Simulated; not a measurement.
RbH, space group Fm-3m (No. 225), a = 6.037 Å, b = 6.037 Å, c = 6.037 Å, α = 90.00°, β = 90.00°, γ = 90.00°

```csv
site,Wyckoff,x,y,z
Rb,4a,0.0000,0.0000,0.0000
H,4b,0.5000,0.0000,0.0000
```

Source: a calculation's input that goes back to an entry of the Crystallography Open Database (an earlier step may have relaxed or displaced it).

Question: Describe the coordination of Rb.

Answer: RbH6: an essentially ideal octahedron (coordination number 6, S = 0.00; next best trigonal prism, S = 16.7). Bonds: 6 × Rb–H 3.02 Å. The next neighbour, not counted, lies at 4.27 Å.

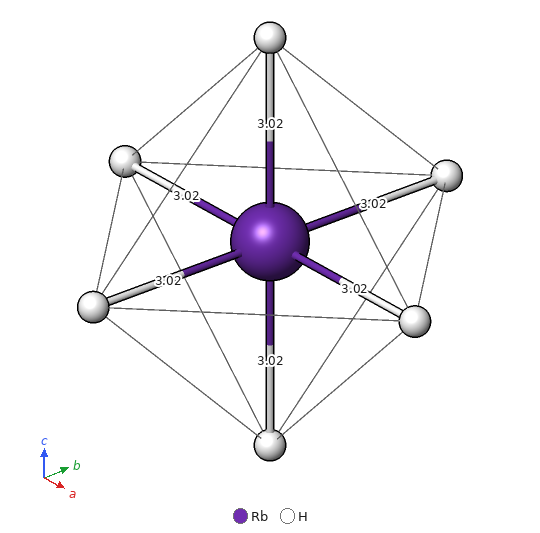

The polyhedron about Rb. Shape measures S are computed against regular polyhedra or, for capped shapes, the nearer of the equal-edge and equal-bond forms.

Cost: the r2SCAN single point behind this (2 atoms in its input) took 2.7 s of wall time on one thread (processor not recorded). The program was a development build.
